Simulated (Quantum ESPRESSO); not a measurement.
# Run report: TiO, single-point calculation (part 2 of 2)

Continued. System: TiO (2 atoms in the cell). Method: Kohn-Sham DFT of a periodic cell, PBEsol, PseudoDojo 0.4.1 SR PBEsol standard, no spin polarisation (Quantum ESPRESSO 7.5); cutoff 1142.88 eV, 10×10×8 k-mesh, fermi-dirac of 0.05 eV. The structure derives from an entry of the Crystallography Open Database. The volume is scaled by 0.98.

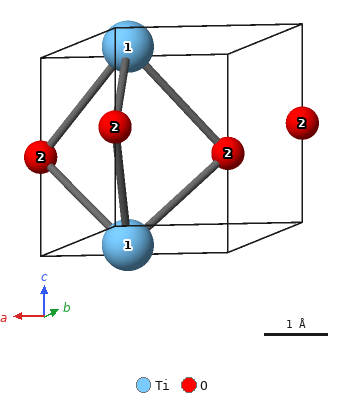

The structure (ball-and-stick view of the cell of the calculation, seen at an oblique angle; atoms are numbered from 1 in the order of the input).

**Log, continued**
```
   -45.6858 -22.2201 -22.0244 -21.8373  -6.9579   5.6214   6.6249   7.7395
    11.1003  12.9348  13.3572  13.3870  14.2057  17.5099  21.2461

          k = 0.0000 0.3464-0.4681 (  2220 PWs)   bands (ev):

   -45.6840 -22.2419 -22.0205 -21.8353  -6.9272   5.4742   6.6840   7.6755
    11.1348  13.0241  13.3689  13.4109  14.2280  17.9868  20.6439

          k = 0.0000 0.4619 0.0000 (  2210 PWs)   bands (ev):

   -45.6828 -22.1441 -22.0764 -21.8708  -6.9282   5.3234   6.9459   8.1158
    10.4484  13.2037  13.2896  13.8986  14.1402  15.9872  21.5122

          k = 0.0000 0.4619 0.1170 (  2218 PWs)   bands (ev):

   -45.6810 -22.1396 -22.0970 -21.8687  -6.9166   5.3893   6.8037   8.0067
    10.5921  13.0849  13.3381  13.9092  14.1738  16.4285  21.4637

          k = 0.0000 0.4619 0.2340 (  2213 PWs)   bands (ev):

   -45.6767 -22.1493 -22.1258 -21.8635  -6.8895   5.5411   6.5008   7.7628
    10.8748  12.8879  13.6401  13.8876  14.2610  17.2610  21.4138

          k = 0.0000 0.4619 0.3511 (  2208 PWs)   bands (ev):

   -45.6725 -22.1981 -22.1152 -21.8584  -6.8632   5.6886   6.2286   7.5412
    11.0875  12.9472  13.8241  13.9098  14.3639  17.8804  21.5464

          k = 0.0000 0.4619-0.4681 (  2216 PWs)   bands (ev):

   -45.6707 -22.2185 -22.1104 -21.8563  -6.8526   5.7575   6.1117   7.4547
    11.1672  13.0148  13.7958  14.0097  14.4149  18.0850  21.6808

          k = 0.0000-0.5774 0.0000 (  2218 PWs)   bands (ev):

   -45.6776 -22.1802 -22.0712 -21.8791  -6.8468   5.1109   6.8973   8.1068
    10.3605  13.1706  13.5764  13.9103  14.2927  16.4814  20.6922

          k = 0.0000-0.5774 0.1170 (  2210 PWs)   bands (ev):

   -45.6758 -22.1751 -22.0916 -21.8769  -6.8428   5.1795   6.7830   7.9832
    10.5169  13.1816  13.3517  14.1271  14.3093  16.8736  20.6346

          k = 0.0000-0.5774 0.2340 (  2222 PWs)   bands (ev):

   -45.6716 -22.1628 -22.1404 -21.8717  -6.8339   5.3545   6.5155   7.7114
    10.8418  12.8975  13.7666  14.1572  14.3534  17.6275  20.6477

          k = 0.0000-0.5774 0.3511 (  2224 PWs)   bands (ev):

   -45.6674 -22.1896 -22.1496 -21.8664  -6.8260   5.5897   6.1961   7.4685
    11.1135  12.9483  14.0498  14.1427  14.4205  18.0766  21.1270

          k = 0.0000-0.5774-0.4681 (  2216 PWs)   bands (ev):

   -45.6656 -22.2095 -22.1445 -21.8642  -6.8230   5.8485   5.9011   7.3745
    11.2244  13.0245  13.9915  14.2636  14.4810  18.1706  22.1454

          k = 0.1000 0.1732 0.0000 (  2207 PWs)   bands (ev):

   -45.7174 -22.1108 -21.8955 -21.8181  -7.4447   7.0586   7.3099   8.1041
    10.1731  12.6144  13.3578  13.3960  13.7251  13.8799  24.3419

          k = 0.1000 0.1732 0.1170 (  2218 PWs)   bands (ev):

   -45.7155 -22.1358 -21.8926 -21.8163  -7.3866   6.7344   7.2283   8.1007
    10.5331  12.5850  13.0419  13.3775  13.7165  14.5126  23.7265

          k = 0.1000 0.1732 0.2340 (  2219 PWs)   bands (ev):

   -45.7109 -22.1953 -21.8860 -21.8118  -7.2437   5.8804   7.3968   8.0790
    11.1015  12.4519  12.8036  13.3411  13.8937  15.4894  22.0580

          k = 0.1000 0.1732 0.3511 (  2225 PWs)   bands (ev):

   -45.7063 -22.2539 -21.8795 -21.8072  -7.0971   5.1973   7.5782   8.0513
    11.3747  12.5138  12.7692  13.2742  13.9129  16.7481  20.2159

          k = 0.1000 0.1732-0.4681 (  2246 PWs)   bands (ev):

   -45.7044 -22.2780 -21.8769 -21.8054  -7.0351   4.9443   7.6512   8.0402
    11.4149  12.5802  12.8436  13.2073  13.8882  17.8844  18.8598

          k = 0.1000 0.2887 0.0000 (  2212 PWs)   bands (ev):

   -45.7022 -22.0957 -21.9980 -21.8494  -7.2231   6.2742   7.1451   8.0128
    10.6303  12.4024  13.2153  13.7023  13.9223  14.8733  23.7233

          k = 0.1000 0.2887 0.1170 (  2211 PWs)   bands (ev):

   -45.7004 -22.1192 -21.9940 -21.8473  -7.1847   6.3142   6.8643   7.9759
    10.8191  12.4188  13.2534  13.5249  13.8859  15.4048  23.7173

          k = 0.1000 0.2887 0.2340 (  2212 PWs)   bands (ev):

   -45.6959 -22.1748 -21.9851 -21.8424  -7.0914   6.0256   6.7212   7.8693
    11.1056  12.5159  13.1730  13.4139  14.0268  16.3512  22.4707

          k = 0.1000 0.2887 0.3511 (  2211 PWs)   bands (ev):

   -45.6915 -22.2295 -21.9765 -21.8374  -6.9970   5.5331   6.8908   7.7692
    11.1933  12.7829  13.1314  13.3749  14.1184  17.3609  20.9847

          k = 0.1000 0.2887-0.4681 (  2220 PWs)   bands (ev):

   -45.6896 -22.2519 -21.9730 -21.8353  -6.9576   5.3396   6.9660   7.7358
    11.1905  12.9981  13.0678  13.3620  14.1323  17.9731  20.1872

          k = 0.1000 0.4041 0.0000 (  2206 PWs)   bands (ev):

   -45.6870 -22.0985 -22.0806 -21.8809  -6.9943   5.6239   6.9977   7.8909
    10.7625  12.7118  13.0299  13.9762  14.0794  15.9657  22.3441

          k = 0.1000 0.4041 0.1170 (  2212 PWs)   bands (ev):

   -45.6852 -22.1046 -22.0915 -21.8786  -6.9766   5.6944   6.8045   7.8212
    10.8699  12.6712  13.2956  13.6767  14.1781  16.3749  22.3210

          k = 0.1000 0.4041 0.2340 (  2211 PWs)   bands (ev):

   -45.6809 -22.1544 -22.0823 -21.8732  -6.9343   5.8157   6.4520   7.6514
    11.0599  12.7796  13.4059  13.6913  14.2261  17.1562  22.2063

          k = 0.1000 0.4041 0.3511 (  2214 PWs)   bands (ev):

   -45.6766 -22.2049 -22.0719 -21.8677  -6.8924   5.7642   6.3128   7.5108
    11.1597  12.9687  13.4013  13.8864  14.3021  17.8189  21.7479

          k = 0.1000 0.4041-0.4681 (  2208 PWs)   bands (ev):

   -45.6748 -22.2258 -22.0675 -21.8655  -6.8753   5.6833   6.3157   7.4677
    11.1817  13.0400  13.4642  13.9281  14.3492  18.0899  21.4193

          k = 0.1000 0.5196 0.0000 (  2207 PWs)   bands (ev):

   -45.6776 -22.1598 -22.0712 -21.9003  -6.8488   5.2622   6.9141   7.8029
    10.6628  12.9134  13.3451  13.9341  14.1570  16.9632  21.0089

          k = 0.1000 0.5196 0.1170 (  2214 PWs)   bands (ev):

   -45.6758 -22.1549 -22.0916 -21.8979  -6.8444   5.3321   6.7828   7.7118
    10.7662  12.9804  13.4003  13.8172  14.2770  17.2755  20.9587

          k = 0.1000 0.5196 0.2340 (  2213 PWs)   bands (ev):

   -45.6716 -22.1454 -22.1381 -21.8922  -6.8344   5.4938   6.4941   7.5094
    11.0021  12.9716  13.7023  13.8351  14.3637  17.8658  20.9590

          k = 0.1000 0.5196 0.3511 (  2221 PWs)   bands (ev):

   -45.6674 -22.1896 -22.1303 -21.8865  -6.8253   5.6759   6.1775   7.3592
    11.2079  13.0179  13.8104  14.1492  14.4173  18.2039  21.3371

          k = 0.1000 0.5196-0.4681 (  2212 PWs)   bands (ev):

   -45.6656 -22.2096 -22.1254 -21.8841  -6.8218   5.8581   5.9305   7.3160
    11.2887  13.0547  13.8507  14.2675  14.4713  18.2683  22.2125

          k = 0.2000 0.3464 0.0000 (  2214 PWs)   bands (ev):

   -45.6886 -22.0822 -22.0682 -21.8979  -7.0200   5.8386   7.0241   7.6589
    11.1302  12.1718  12.9016  13.9487  14.2056  16.0670  22.9546

          k = 0.2000 0.3464 0.1170 (  2211 PWs)   bands (ev):

   -45.6868 -22.1046 -22.0631 -21.8955  -6.9999   5.9304   6.7654   7.6288
    11.2151  12.1940  13.1878  13.7054  14.2097  16.4451  22.9430

          k = 0.2000 0.3464 0.2340 (  2212 PWs)   bands (ev):

   -45.6825 -22.1564 -22.0530 -21.8897  -6.9514   6.0865   6.3250   7.5153
    11.2905  12.4787  13.3864  13.6519  14.2043  17.1725  22.9221

          k = 0.2000 0.3464 0.3511 (  2210 PWs)   bands (ev):

   -45.6782 -22.2075 -22.0431 -21.8838  -6.9033   5.8059   6.3725   7.4390
    11.2534  12.8951  13.2646  13.8905  14.2630  17.8243  21.8517

          k = 0.2000 0.3464-0.4681 (  2218 PWs)   bands (ev):

   -45.6764 -22.2286 -22.0390 -21.8814  -6.8835   5.6572   6.4187   7.4354
    11.2179  13.0693  13.2704  13.9292  14.3162  18.1157  21.3367

          k = 0.2000 0.4619 0.0000 (  2215 PWs)   bands (ev):

   -45.6776 -22.1168 -22.0712 -21.9447  -6.8521   5.5847   6.9419   7.2821
    11.3223  12.5039  12.6359  13.8127  14.4169  17.5241  21.8278

          k = 0.2000 0.4619 0.1170 (  2211 PWs)   bands (ev):

   -45.6758 -22.1127 -22.0912 -21.9420  -6.8470   5.6703   6.7411   7.2527
    11.3305  12.5079  13.0421  13.7028  14.3870  17.7538  21.7863

          k = 0.2000 0.4619 0.2340 (  2217 PWs)   bands (ev):

   -45.6716 -22.1414 -22.1003 -21.9353  -6.8353   5.8315   6.3764   7.1626
    11.3708  12.7988  13.4863  13.6880  14.3580  18.1649  21.7279

          k = 0.2000 0.4619 0.3511 (  2211 PWs)   bands (ev):

   -45.6674 -22.1897 -22.0894 -21.9285  -6.8242   5.8873   6.0885   7.1715
    11.4028  13.0584  13.5062  14.1572  14.3770  18.3853  21.8534

          k = 0.2000 0.4619-0.4681 (  2214 PWs)   bands (ev):

   -45.6656 -22.2097 -22.0849 -21.9257  -6.8198   5.8735   5.9834   7.2168
    11.4076  13.1034  13.6095  14.2796  14.4549  18.4206  22.3549

          k = 0.2000 0.5774 0.0000 (  2210 PWs)   bands (ev):

   -45.6734 -22.1336 -22.0671 -21.9642  -6.7870   5.5087   6.9140   7.1200
    11.2877  12.5330  13.1182  13.3741  14.4922  18.4830  20.9450

          k = 0.2000 0.5774 0.1170 (  2210 PWs)   bands (ev):

   -45.6716 -22.1289 -22.0870 -21.9613  -6.7878   5.5822   6.7698   7.0635
    11.2875  12.8198  13.1668  13.4305  14.4277  18.6478  20.9172

          k = 0.2000 0.5774 0.2340 (  2222 PWs)   bands (ev):

   -45.6674 -22.1353 -22.1171 -21.9542  -6.7902   5.7054   6.4659   6.9872
    11.3691  13.1339  13.4158  13.6972  14.3550  18.8505  20.9435

          k = 0.2000 0.5774 0.3511 (  2215 PWs)   bands (ev):

   -45.6632 -22.1828 -22.1056 -21.9471  -6.7932   5.7632   6.1352   7.0667
    11.4803  13.1353  13.7008  14.1866  14.3865  18.7727  21.1981

          k = 0.2000 0.5774-0.4681 (  2214 PWs)   bands (ev):

   -45.6615 -22.2024 -22.1008 -21.9441  -6.7946   5.8182   5.9439   7.1395
    11.5267  13.1210  13.8206  14.3283  14.5058  18.6692  21.5422

          k = 0.3000 0.5196 0.0000 (  2214 PWs)   bands (ev):

   -45.6717 -22.0961 -22.0655 -22.0164  -6.7640   5.8088   6.6412   6.9202
    11.8757  12.3781  12.5335  13.2887  14.6246  19.3272  21.4163

          k = 0.3000 0.5196 0.1170 (  2214 PWs)   bands (ev):

   -45.6700 -22.0918 -22.0850 -22.0131  -6.7667   5.9065   6.5554   6.7858
    11.7256  12.6507  12.8270  13.3399  14.5227  19.3817  21.4357

          k = 0.3000 0.5196 0.2340 (  2217 PWs)   bands (ev):

   -45.6658 -22.1330 -22.0804 -22.0052  -6.7734   5.9815   6.3719   6.6627
    11.6472  12.9750  13.4202  13.5819  14.3570  19.3366  21.3193

          k = 0.3000 0.5196 0.3511 (  2216 PWs)   bands (ev):

   -45.6617 -22.1802 -22.0694 -21.9972  -6.7806   5.8504   6.0953   6.9168
    11.6567  13.1397  13.6481  14.2104  14.3198  19.0843  21.2092

          k = 0.3000 0.5196-0.4681 (  2210 PWs)   bands (ev):

   -45.6599 -22.1997 -22.0649 -21.9938  -6.7836   5.7814   5.9771   7.0608
    11.6690  13.1511  13.7747  14.3118  14.5172  18.9204  21.2481

     the Fermi energy is    12.0309 ev

!    total energy              =    -151.71118227 Ry
     estimated scf accuracy    <          3.5E-10 Ry
     smearing contrib. (-TS)   =      -0.00006688 Ry
     internal energy E=F+TS    =    -151.71111539 Ry

     The total energy is F=E-TS. E is the sum of the following terms:
     one-electron contribution =     -45.12557415 Ry
     hartree contribution      =      30.33019991 Ry
     xc contribution           =     -25.31826908 Ry
     ewald contribution        =    -111.59747206 Ry

     convergence has been achieved in  10 iterations

     Forces acting on atoms (cartesian axes, Ry/au):

     atom    1 type  1   force =     0.00000000    0.00000000    0.00000000
     atom    2 type  2   force =     0.00000000    0.00000000    0.00000000

     Total force =     0.000000     Total SCF correction =     0.000000

     Computing stress (Cartesian axis) and pressure

          total   stress  (Ry/bohr**3)                   (kbar)     P=     -397.69
  -0.00223812  -0.00000000   0.00000000         -329.24       -0.00        0.00
  -0.00000000  -0.00223812  -0.00000000           -0.00     -329.24       -0.00
   0.00000000  -0.00000000  -0.00363411            0.00       -0.00     -534.60

=------------------------------------------------------------------------------=
   JOB DONE.
=------------------------------------------------------------------------------=
```

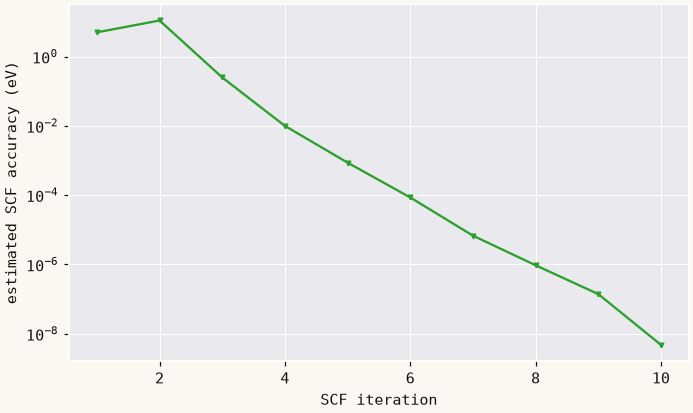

Convergence of the self-consistent field: estimated SCF accuracy against the iteration. The field takes 10 iterations in all.

The run was set up as follows.

**Input**
```
&CONTROL
  calculation = 'scf'
  prefix = 'pwscf'
  outdir = './tmp'
  pseudo_dir = './pseudo'
  tprnfor = .true.
  tstress = .true.
  disk_io = 'nowf'
/
&SYSTEM
  ibrav = 0
  nat = 2
  ntyp = 2
  ecutwfc = 84
  nbnd = 15
  occupations = 'smearing'
  smearing = 'fd'
  degauss = 0.00367493
/
&ELECTRONS
  conv_thr = 4d-10
  electron_maxstep = 120
  mixing_beta = 0.5
/
ATOMIC_SPECIES
Ti    47.8670 Ti.upf
O     15.9990 O.upf
CELL_PARAMETERS angstrom
   3.0106571052    0.0000000000    0.0000000000
  -1.5053285526    2.6073055352    0.0000000000
   0.0000000000    0.0000000000    3.2159698151
ATOMIC_POSITIONS crystal
Ti     0.6666666667    0.3333333333    0.0000000000
O      0.0000000000    0.0000000000    0.5000000000
K_POINTS automatic
10 10 8 0 0 0
```

Run as:
```bash
OMP_NUM_THREADS=1 pw.x -in pw.in > pw.out
```

**Summary**

```tsv
quantity	value
outcome	converged
space group (tolerance 0.01 Å)	P-6m2 (187)
electrons treated	18
free energy	−2064.1358 eV
Fermi energy	12.031 eV
gap on the k-point mesh	none (metallic)
pressure	−39.77 GPa
largest force (length of the vector)	under 0.001 eV/Å
hardware	1 thread of Intel Xeon @ 2.70GHz, 189 GiB of memory available, shared host
wall time	24 s
peak memory	0.08 GiB
```

The cell is under a tension of 40 GPa at this level, so it is not at its volume of zero pressure.
